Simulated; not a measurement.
**LiBr: a jump into a vacancy on the Li sites**

Aim: for LiBr, estimate the barrier for vacancy migration on the Li sites.

Program: an electronic-structure code. Level of theory: DFT PBEsol, scalar-relativistic, plane waves, PAW. These are calculated values, not measurements.

2 further runs of the same task are left out: 2 set aside as unsound or not needed.

## 1. The starting structure

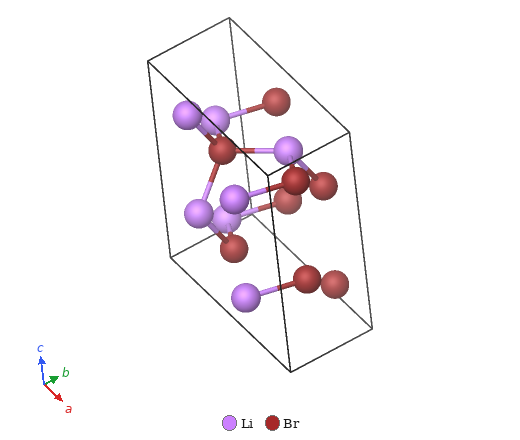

The starting structure, seen slightly off an axis (lithium purple, bromine red).

The input asks for a charge of -1 e on the cell.

As a file:

```
CELL_PARAMETERS angstrom
-2.06641 3.57913 -6.62158
-2.06641 3.57913 6.62158
8.26565 0.00000 0.00000
ATOMIC_POSITIONS crystal
Li 0.22776 0.10557 0.33333
Li 0.72776 0.60557 0.83333
Li 0.22776 0.10557 0.83333
Li 0.14443 0.52224 0.16667
Li 0.64443 0.02224 0.16667
Li 0.14443 0.52224 0.66667
Li 0.64443 0.02224 0.66667
Br 0.91808 0.41526 0.33333
Br 0.41808 0.91526 0.33333
Br 0.91808 0.41526 0.83333
Br 0.41808 0.91526 0.83333
Br 0.83474 0.83192 0.16667
Br 0.33474 0.33192 0.16667
Br 0.83474 0.83192 0.66667
Br 0.33474 0.33192 0.66667
```

It goes back to an entry of the Materials Project, which need not be the stable form.

It is built from the cell relaxed beforehand with the same method (24.49 Å³/atom).

## 2. Setting up the jump

The supercell lacks one Li atom, at fractional position (0.728, 0.606, 0.333), and holds 15 atoms and a charge of -1 e on a uniform background. Atom 4 (Li), 4.08 Å away, is to jump into the empty site. The cell is fixed.

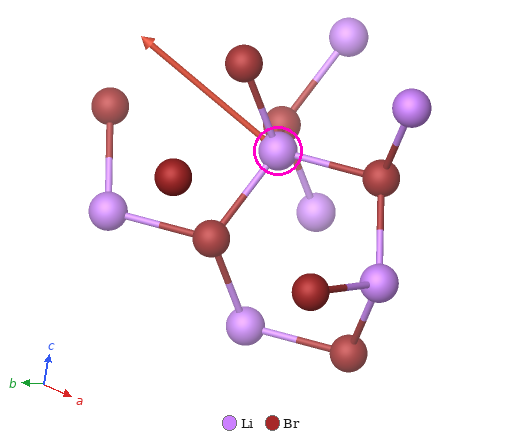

The start: atom 4 is ringed, and the arrow points to the vacancy. Each atom of the cell is drawn once, at one copy chosen for all pictures, so bonds across the cell's faces may be missing.

## 3. Relaxing around the vacancy

The input, input.yaml:

```yaml
crystal:
  lattice:
    - [-2.0664122741, 3.5791310481, -6.6215844801]
    - [-2.0664122741, 3.5791310481, 6.6215844801]
    - [8.2656490963, 0.0, 0.0]
  atoms:
    - { symbol: Li, position: [0.2277588073, 0.105574526, 0.3333333333] }
    - { symbol: Li, position: [0.7277588073, 0.605574526, 0.8333333333] }
    - { symbol: Li, position: [0.2277588073, 0.105574526, 0.8333333333] }
    - { symbol: Li, position: [0.144425474, 0.5222411927, 0.1666666667] }
    - { symbol: Li, position: [0.644425474, 0.0222411927, 0.1666666667] }
    - { symbol: Li, position: [0.144425474, 0.5222411927, 0.6666666667] }
    - { symbol: Li, position: [0.644425474, 0.0222411927, 0.6666666667] }
    - { symbol: Br, position: [0.918075526, 0.4152578073, 0.3333333333] }
    - { symbol: Br, position: [0.418075526, 0.9152578073, 0.3333333333] }
    - { symbol: Br, position: [0.918075526, 0.4152578073, 0.8333333333] }
    - { symbol: Br, position: [0.418075526, 0.9152578073, 0.8333333333] }
    - { symbol: Br, position: [0.8347421927, 0.831924474, 0.1666666667] }
    - { symbol: Br, position: [0.3347421927, 0.331924474, 0.1666666667] }
    - { symbol: Br, position: [0.8347421927, 0.831924474, 0.6666666667] }
    - { symbol: Br, position: [0.3347421927, 0.331924474, 0.6666666667] }
total_charge: -1
basis:
  ecutwfc: 420
kpoints:
  mp_grid: { grid: [4, 4, 4] }
hamiltonian:
  xc: pbesol
scf:
  occupations: { method: gaussian, width: 0.05 }
output:
  forces: true
  stress: true
  eigenvalues: true
  write_density: true
  write_potential: true
  elf: true
  volumetric_format: npy
relax:
  adjacent_minimum: "off"
  f_tol: 0.02
  max_steps: 50
```

Started as:

```console
$ dft run input.yaml --threads 4 --pin off --max-ram 9216MiB --backend cpu --events-out ev --progress --plain --runs-dir out
```

The log of the run:

```text
Warning: output.stress: scf.convergence.dr2_threshold = 1e-7 eV (the SCF's general default) is looser than the 1.5e-9 eV advised for a printed stress (1e-10 eV for each atom of the cell: 15). What an SCF threshold leaves in a stress goes as its square root, and in the free energy as the threshold itself, and one threshold admits the most on a small cell: of the crystals measured, under no hybrid functional and no lock of the moments, on runs that ended without the residual-converged pass, on stresses that held no estimate of that error, the worst erred by over 100 MPa in a component at 1e-7 eV an atom and by under 5 at 1e-10. Every solve of this run answers to scf.convergence.dr2_threshold, and the tensor of one is reported: a single SCF on the reported geometry and on this run's grids (its basis.xc_grid and basis.ecutrho_ratio typed), with scf.convergence.dr2_threshold at 1.5e-9 eV or tighter, prints it and tightens no other solve. Else set scf.convergence.dr2_threshold to 1.5e-9 eV or tighter. The threshold is an SCF's pass mark: one that does not reach it within its budget of iterations ends unconverged, or closes short of it on a stop that the run arms, and scf.convergence.dr2_threshold's page says what that costs each kind of run
Warning: RAYON_NUM_THREADS=4 ignored (pool sized by the plan → 4); use --threads N
Engine: dft, aarch64-unknown-linux-gnu
Pseudopotentials: kind: paw
Pseudopotential: Li, paw, valence charge 3, recommended cutoff 420 eV (normal), Li.paw
Pseudopotential: Br, paw, valence charge 7, recommended cutoff 420 eV (normal), Br.paw
Functional definition: PBEsol
  exchange = pbesol_x
  correlation = pbesol_c
Crystal: 15 atoms, lattice volume = 391.784 Å³
Basis set: ecut = 420 eV, 7661 PW (Γ), exchange–correlation on 108×108×120 points (8 copies of the dense FFT grid, shifted against one another)
Bands: 54, of which v1, the nominal top of the filled ones, is band 39 counted from 1 (38 counted from 0)
Symmetry: 2 space group operations
Space group: Cm (ITA 8), of the structure as read, at distance tolerance 7.3e-5 Å
k-points: 24 of 64 (time reversal used)
Non-local potential: Li, projectors of the file, l = 0: 3, l = 1: 2, l = 2: 1
Non-local potential: Br, projectors of the file, l = 0: 2, l = 1: 2, l = 2: 2
PAW form: soft (Blöchl's): semilocal exchange-correlation on the pseudo side does not see the compensation charge
PAW frozen core: Br, regenerated for the run's functional, and the local potential with it (the file was generated under x = pbe(κ = 0.804, μ = 0.2195149727645171), c = pbe(β = 0.06672455060314922))
PAW one-centre angular grid: Li, 110 points (default); XC on 64 Gauss nodes
PAW one-centre angular grid: Br, 110 points (default); XC on 64 Gauss nodes
Initial density: superposition of atomic densities (neutral atoms scaled as one to the charged cell's electrons: chi_scale 0, normalization atom), corrected by the library's trained network
Initial wavefunctions: pseudopotential atomic-orbital guess
Functional: x = pbesol(κ = 0.804, μ = 0.12345679012345678), c = pbesol(β = 0.046)
SCF iter   1: F=—  HF=-23332.958803 eV  |F-HF|=—  |Δ(HF+E_count)|=         —  Δρ=7.98e-3  dr2=3.58e-1  ethr=1.77e-3  ⟨swp⟩=11.9  Hψ=7793  notcnv=0  defer=20
preconditioner: auto → Resta (q_TF=auto, 2.085 Å⁻¹)  ε∞=2.7  [insulator: Δε(μ)=4.587 eV  Ē_g=11.392 eV  σ=0.050 eV  W_gap=1.00  n_scr=66 (ndim 8)  ℏωp=15.0 eV  f_vac=0.036  D(μ)=0.00/eV (n_scr^D=0)  ε∞_Penn≈2.7]
SCF iter   2: F=—  HF=-23332.838482 eV  |F-HF|=—  |Δ(HF+E_count)|=   1.20e-1  Δρ=3.79e-3  dr2=9.00e-2  ethr=4.59e-4  ⟨swp⟩=3.0  Hψ=2171  notcnv=0  defer=183
SCF iter   3: F=—  HF=-23332.799876 eV  |F-HF|=—  |Δ(HF+E_count)|=   3.86e-2  Δρ=6.09e-4  dr2=4.34e-3  ethr=1.15e-4  ⟨swp⟩=2.4  Hψ=1963  notcnv=0  defer=183
SCF iter   4: F=—  HF=-23332.799232 eV  |F-HF|=—  |Δ(HF+E_count)|=   6.44e-4  Δρ=1.65e-4  dr2=1.88e-4  ethr=5.56e-6  ⟨swp⟩=2.9  Hψ=2222  notcnv=0  defer=183
SCF iter   5: F=—  HF=-23332.799349 eV  |F-HF|=—  |Δ(HF+E_count)|=   1.17e-4  Δρ=5.04e-5  dr2=1.33e-5  ethr=2.41e-7  ⟨swp⟩=2.0  Hψ=1789  notcnv=0  defer=183
SCF iter   6: F=-23332.799361 eV  HF=-23332.799359 eV  |F-HF|=1.23e-6  |Δ(HF+E_count)|=   1.03e-5  Δρ=9.35e-6  dr2=5.14e-7  ethr=1.28e-8  ⟨swp⟩=23.3  Hψ=14158  notcnv=0
SCF 1 converged in 6 iterations: F = -23332.799361 eV  dr2 = 5.14e-7
relax step   1: F+E_penalty+E_count = -23332.79936052 eV  Δ(F+E_penalty+E_count) = +0.000e0 eV  max|allowed force component| = 2.398e-1 eV/Å  Δτ_max = 0.0000 Å  (6 SCF iters, dr2 threshold 1.00e-5 eV, accepted)
Initial density: handed on by an earlier stage of this run
Initial wavefunctions: those handed on with the density
iter 1 solved again at ethr=5.67e-5 eV; its pass at ethr=3.10e-3 eV (dr2=4.43e-2 eV) is discarded
SCF iter   1: F=—  HF=-23332.877776 eV  |F-HF|=—  |Δ(HF+E_count)|=         —  Δρ=3.19e-3  dr2=4.40e-2  ethr=5.67e-5  ⟨swp⟩=1.1  Hψ=4541  notcnv=0  defer=188
preconditioner: auto → Resta (q_TF=auto, 2.085 Å⁻¹)  ε∞=2.7  [insulator: Δε(μ)=4.503 eV  Ē_g=11.434 eV  σ=0.050 eV  W_gap=1.00  n_scr=66 (ndim 8)  ℏωp=15.0 eV  f_vac=0.027  D(μ)=0.00/eV (n_scr^D=0)  ε∞_Penn≈2.7]
SCF iter   2: F=—  HF=-23332.875137 eV  |F-HF|=—  |Δ(HF+E_count)|=   2.64e-3  Δρ=1.61e-3  dr2=7.52e-3  ethr=5.64e-5  ⟨swp⟩=2.0  Hψ=1566  notcnv=0  defer=188
SCF iter   3: F=—  HF=-23332.876732 eV  |F-HF|=—  |Δ(HF+E_count)|=   1.60e-3  Δρ=3.07e-4  dr2=3.05e-4  ethr=9.64e-6  ⟨swp⟩=2.2  Hψ=1688  notcnv=0  defer=188
SCF iter   4: F=—  HF=-23332.876918 eV  |F-HF|=—  |Δ(HF+E_count)|=   1.86e-4  Δρ=4.23e-5  dr2=1.04e-5  ethr=3.91e-7  ⟨swp⟩=2.5  Hψ=1944  notcnv=0  defer=188
SCF iter   5: F=-23332.876934 eV  HF=-23332.876933 eV  |F-HF|=6.78e-7  |Δ(HF+E_count)|=   1.52e-5  Δρ=1.04e-5  dr2=7.90e-7  ethr=4.61e-9  ⟨swp⟩=21.4  Hψ=13264  notcnv=0
SCF 2 converged in 5 iterations: F = -23332.876934 eV  dr2 = 7.90e-7
  Residual-converged pass: ⟨swp⟩=1.0  Hψ=1392  notcnv=0  max |occ|·‖R‖ = 6.9e-9 eV (tolerance 1.0e-8 eV)  dr2=7.90e-7  dr2_onsite=5.84e-9  max |Δocc| = 0.0e0
relax step   2: F+E_penalty+E_count = -23332.87693371 eV  Δ(F+E_penalty+E_count) = -7.757e-2 eV  max|allowed force component| = 2.732e-2 eV/Å  Δτ_max = 0.1213 Å  (5 SCF iters, dr2 threshold 3.59e-6 eV, accepted)
SCF iter   1: F=—  HF=-23332.878709 eV  |F-HF|=—  |Δ(HF+E_count)|=         —  Δρ=6.81e-4  dr2=1.93e-3  ethr=3.80e-5  ⟨swp⟩=3.0  Hψ=2626  notcnv=0  defer=187
preconditioner: auto → Resta (q_TF=auto, 2.085 Å⁻¹)  ε∞=2.7  [insulator: Δε(μ)=4.513 eV  Ē_g=11.431 eV  σ=0.050 eV  W_gap=1.00  n_scr=66 (ndim 8)  ℏωp=15.0 eV  f_vac=0.026  D(μ)=0.00/eV (n_scr^D=0)  ε∞_Penn≈2.7]
SCF iter   2: F=—  HF=-23332.878559 eV  |F-HF|=—  |Δ(HF+E_count)|=   1.50e-4  Δρ=3.35e-4  dr2=3.08e-4  ethr=2.47e-6  ⟨swp⟩=2.0  Hψ=1887  notcnv=0  defer=187
SCF iter   3: F=—  HF=-23332.878612 eV  |F-HF|=—  |Δ(HF+E_count)|=   5.27e-5  Δρ=7.36e-5  dr2=1.84e-5  ethr=3.95e-7  ⟨swp⟩=2.5  Hψ=1720  notcnv=0  defer=187
SCF iter   4: F=—  HF=-23332.878653 eV  |F-HF|=—  |Δ(HF+E_count)|=   4.13e-5  Δρ=1.05e-5  dr2=7.04e-7  ethr=2.36e-8  ⟨swp⟩=2.4  Hψ=1935  notcnv=0  defer=187
SCF iter   5: F=-23332.878654 eV  HF=-23332.878654 eV  |F-HF|=2.49e-9  |Δ(HF+E_count)|=   4.48e-7  Δρ=2.35e-6  dr2=5.05e-8  ethr=1.28e-10  ⟨swp⟩=19.8  Hψ=11059  notcnv=0
SCF 3 converged in 5 iterations: F = -23332.878654 eV  dr2 = 5.05e-8
relax step   3: F+E_penalty+E_count = -23332.87865377 eV  Δ(F+E_penalty+E_count) = -1.720e-3 eV  max|allowed force component| = 1.513e-2 eV/Å  Δτ_max = 0.0241 Å  (5 SCF iters, accepted)
SCF converged after 5 iterations
Free energy (F): -23332.878654 eV
Harris-Foulkes:  -23332.878654 eV  (|F-HF|=2.49e-9)
Internal energy: -23332.878654 eV  (E = F + TS)
E sigma→0 (E₀):  -23332.878654 eV
Fermi energy:    2.631513 eV
--- Per-component energies (eV) ---
  E_band       = -847.043020
  E_kinetic    = 1233.358847
  E_local      = -2935.728888  (includes V_loc(G=0)·N_el)
  E_nonlocal   = 335.366244
  E_hartree    = 818.542397
  E_xc         = -2178.464856
  E_vxc        = -942.015116  (∫ρ·V_xc dr)
  E_paw        = -17759.823755  (= ΣΔE_a)
  E_vpaw       = -175.109291  (= ΣTr[D̂ρ^β])
  E_aug_tail   = 0.000112  (compensation charges beyond the density's cutoff)
  E_ewald      = -2846.866918
  E_core_change = 0.738163  (= ΣΔE_core)
  E_smearing   = -0.000000  (= −TS)
  E_closure    = -0.000000  (closes the sum)
  E_deformation_potential = -8.561371  (in the stress; not in F)
  Σ components = -23332.878654   (vs F -23332.878654, Δ=0.00e0)
--- Forces (eV/Å), atoms counted from 1 ---
  atom   1  Li    -0.00365018    -0.00210743     0.01028281
  atom   2  Li    -0.00036300     0.00080003     0.00484704
  atom   3  Li     0.00051135    -0.00071438     0.00484704
  atom   4  Li    -0.00085991     0.00453827    -0.00104914
  atom   5  Li     0.00350031    -0.00301384    -0.00104914
  atom   6  Li     0.00660357     0.00381257    -0.00065741
  atom   7  Li    -0.00376847    -0.00217573     0.01512825
  atom   8  Br    -0.00770785    -0.00445013    -0.00053500
  atom   9  Br     0.00422045     0.00243668    -0.00316052
  atom  10  Br    -0.00256607    -0.00212073    -0.00853599
  atom  11  Br    -0.00311965    -0.00116192    -0.00853599
  atom  12  Br    -0.00392115     0.00131102    -0.00020188
  atom  13  Br    -0.00082520    -0.00405133    -0.00020188
  atom  14  Br     0.00775014     0.00447454    -0.00848323
  atom  15  Br     0.00422214     0.00243766    -0.00270093
  max |Σ_I F_I| component: 2.65e-5 eV/Å
--- Stress (GPa, compression-positive) ---
       -0.961658       0.019267       0.010826
        0.019267      -0.983906       0.006250
        0.010826       0.006250      -0.971061
  P = ⅓ Tr σ = -0.9722 GPa (-9.722 kbar)
--- Band table (eV; the first three rows and the last of 24) ---
  k-point 0: bands = ["-43.2458", "-43.2156", "-43.0636", "-43.0633", "-43.0466", "-43.0463", "-43.0171", "-13.0154", "-12.8437", "-12.7962", "-12.7652", "-12.3732", "-12.3040", "-12.2232", "-12.2091", "-2.2453", "-2.1483", "-2.0482", "-2.0214", "-1.9757", "-1.7437", "-1.3688", "-1.0681", "-0.9768", "-0.8052", "-0.7651", "-0.7491", "-0.6926", "-0.5187", "-0.4848", "-0.4717", "-0.3906", "-0.2934", "-0.2865", "-0.2292", "-0.1709", "0.2953", "0.3548", "0.3760", "4.8870", "6.0750", "6.1955", "6.3932", "6.5329", "6.6399", "6.9159", "7.1085", "7.7764", "8.3172", "8.5204", "8.5633", "8.6467", "8.7699", "8.8101"]
  k-point 1: bands = ["-43.2458", "-43.2156", "-43.0636", "-43.0633", "-43.0466", "-43.0463", "-43.0171", "-12.9986", "-12.8438", "-12.8098", "-12.7663", "-12.3710", "-12.3069", "-12.2282", "-12.2092", "-2.1649", "-2.0626", "-1.9665", "-1.8767", "-1.8486", "-1.6498", "-1.4020", "-1.0994", "-1.0357", "-0.9634", "-0.9415", "-0.8294", "-0.7592", "-0.5561", "-0.5075", "-0.4866", "-0.3695", "-0.3597", "-0.3114", "-0.2262", "-0.2097", "0.0879", "0.3316", "0.3537", "5.3026", "6.3858", "6.4983", "6.5678", "6.7606", "6.8316", "7.1918", "7.4137", "7.7862", "8.4867", "8.5215", "8.6929", "8.6944", "8.7701", "8.8662"]
  k-point 2: bands = ["-43.2458", "-43.2156", "-43.0636", "-43.0633", "-43.0466", "-43.0463", "-43.0171", "-12.9779", "-12.8438", "-12.8287", "-12.7660", "-12.3691", "-12.3088", "-12.2338", "-12.2093", "-2.0451", "-1.9460", "-1.8747", "-1.7333", "-1.6940", "-1.3963", "-1.3596", "-1.3060", "-1.2304", "-1.1802", "-1.0029", "-0.9269", "-0.8263", "-0.6544", "-0.5972", "-0.5244", "-0.4024", "-0.3812", "-0.3068", "-0.2369", "-0.2060", "-0.0750", "0.3226", "0.3293", "6.0013", "6.2127", "6.7882", "6.9425", "7.2057", "7.2513", "7.4352", "7.7611", "8.0919", "8.3323", "8.3347", "8.5008", "8.6001", "8.6517", "8.9712"]
  k-point 23: bands = ["-43.2458", "-43.2156", "-43.0636", "-43.0633", "-43.0466", "-43.0463", "-43.0171", "-12.9306", "-12.8472", "-12.8469", "-12.7801", "-12.3482", "-12.3020", "-12.2875", "-12.2045", "-1.9017", "-1.8001", "-1.6157", "-1.5909", "-1.5236", "-1.4975", "-1.4249", "-1.3167", "-1.1851", "-1.1437", "-1.1280", "-0.7886", "-0.7600", "-0.6793", "-0.5887", "-0.5729", "-0.5621", "-0.4432", "-0.3995", "-0.3798", "-0.3512", "-0.2948", "0.0115", "0.2450", "6.3788", "6.4943", "6.6576", "6.7917", "6.9098", "7.1776", "7.7713", "7.7985", "8.3725", "8.4401", "8.4580", "8.5324", "8.5895", "8.8624", "9.0702"]
--- Relaxed structure (3 steps of the walk, 3 accepted, 0 SCFs on fresh bases) ---
  F+E_penalty+E_count = -23332.87865377 eV   max|allowed force component| = 1.513e-2 eV/Å
  atoms:
    - { symbol: Li, position: [0.21492096297346283, 0.10688591720704296, 0.32180688018050585] }
    - { symbol: Li, position: [0.7332048651297095, 0.6197780832404852, 0.8379201861930687] }
    - { symbol: Li, position: [0.21814210295258335, 0.10471532106335911, 0.8379201861930687] }
    - { symbol: Li, position: [0.14684069002644065, 0.5148364864303203, 0.1712702269183377] }
    - { symbol: Li, position: [0.6564337404880175, 0.024429536891896975, 0.17127022691833765] }
    - { symbol: Li, position: [0.14210913828367988, 0.5186182989099487, 0.6607274371936285] }
    - { symbol: Li, position: [0.6473525030161649, 0.01824550706415612, 0.6655980100803209] }
    - { symbol: Br, position: [0.9242064331665076, 0.41071650227240464, 0.3349229354389122] }
    - { symbol: Br, position: [0.4146131995795831, 0.9176263996821149, 0.3322395992616981] }
    - { symbol: Br, position: [0.9185335978971174, 0.4174819666339417, 0.8340228294294407] }
    - { symbol: Br, position: [0.4165408627954989, 0.9154892315323231, 0.8340228294294407] }
    - { symbol: Br, position: [0.8322202194367956, 0.8279991875183261, 0.1653158469671665] }
    - { symbol: Br, position: [0.3373166594488403, 0.3330956275303711, 0.1653158469671665] }
    - { symbol: Br, position: [0.8330097814599363, 0.8335352004844417, 0.6665449819443782] }
    - { symbol: Br, position: [0.33680443604566207, 0.33096420753886696, 0.667768643584529] }
```

It took 35 s on 4 threads of Arm Neoverse V2, shared host; peak memory 1 GiB.

Step by step:

| step | energy from step 1 (eV/cell) | largest force component (eV/Å) |
| --- | --- | --- |
| 1 | 0.0000 | 0.2398 |
| 2 | -0.0776 | 0.0273 |
| 3 | -0.0793 | 0.0151 |

Step 1 is the start.

The maps below are laid out on this run's own conventional cell (a, b, c = 13.243, 8.266, 9.751 Å).

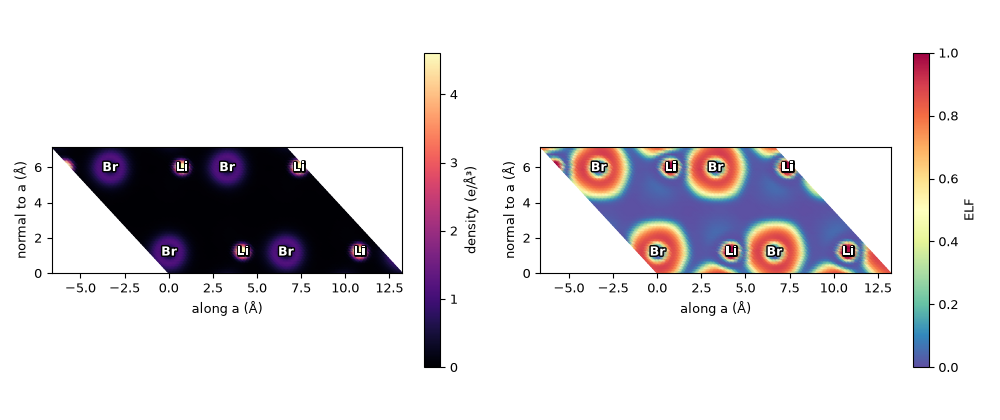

Density (left) and ELF (right) in a lattice plane of the grid's cell (edges 13.24 and 9.75 Å, at 0.242 of the third edge), which holds Li and Br. Only atoms in the plane are labelled; the density scale stops at 4.61 e/Å³. Both are smooth fields of the valence electrons: close to the nuclei they are not physical.

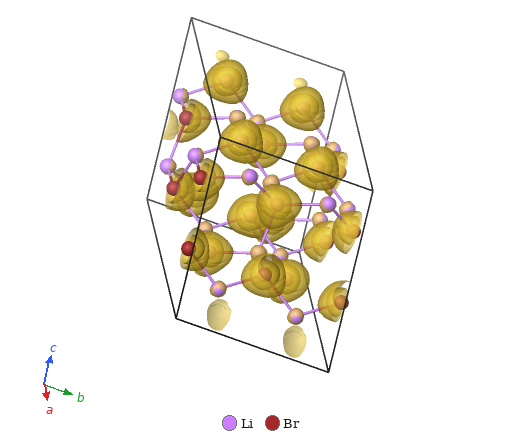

Surface of ELF = 0.85, drawn in one cell.

Outside the cores ELF peaks at 0.91 in the shell around Br, 0.9 Å from Br.

(Part 1 of 4 ends here.)
